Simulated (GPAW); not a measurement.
System: CdI2-type MoS$_{2}$, space group P-3m1 (No. 164), 3 atoms in the cell.

```
Mo S
1.0
     3.22746    0.00000    0.00000
    -1.61373    2.79507    0.00000
     0.00000    0.00000    6.31247
Mo S
1 2
Direct
  0.00000 0.00000 0.50000
  0.66667 0.33333 0.74468
  0.33333 0.66667 0.25532
```

Method: PBE, GPAW PAW data sets (gpaw-data 1.2.1), spin-orbit coupling, no magnetisation, 7×7×3 k mesh, 600 eV cutoff, Fermi-Dirac smearing of 0.05 eV (GPAW).

What does the calculation give for the electronic structure? The path is Γ–M–K–Γ–A–L–H–A|L–M|K–H.

A metal: 6 spinor bands cross the Fermi level along this path (the two partners of a degenerate pair count as two). The last band that the electron count would fill rises to 0.50 eV above the Fermi level at K, leaving holes there, and the next band dips to 0.45 eV below it between Γ and A, holding electrons: an overlap of 0.95 eV. Bands cross the Fermi level on Γ–M, M–K, K–Γ, A–L, L–H and H–A, and not on Γ–A, L–M and K–H. At L the nearest levels lie 1.69 eV below and 0.79 eV above the Fermi level.

Spin-orbit coupling was added after a scalar SCF, so levels and gaps hold it while energy, forces, pressure and moments don't. This program's spin-orbit splittings come out too wide for heavy elements. The k mesh is thin for a metal, so its Fermi level is uncertain by some hundredths of an eV. The usual form of MoS2 is the layered 2H or 3R polytype. Bands are joined in order of energy, so crossings between the computed points show as kinks or gaps.

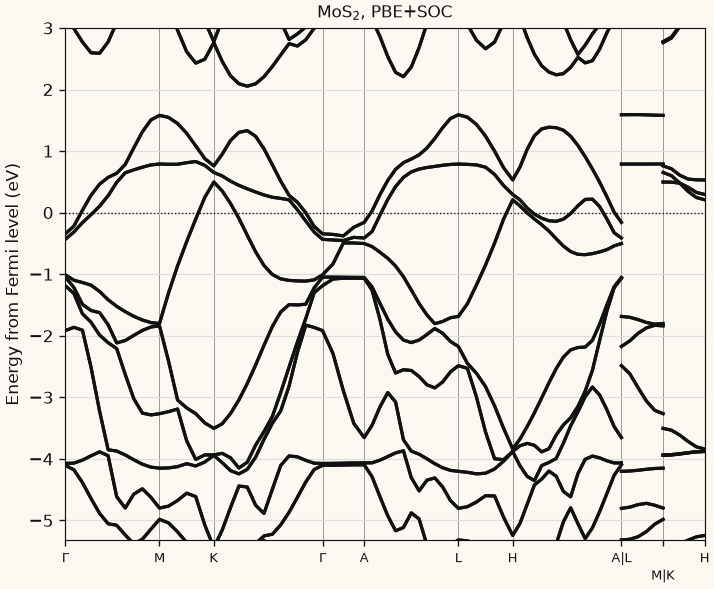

Band structure. Energies are counted from the Fermi level.

Run time: the PBE band structure behind this (3 atoms in its input) took 63 s of wall time on one thread of Arm Neoverse V1. The host was shared with other jobs.
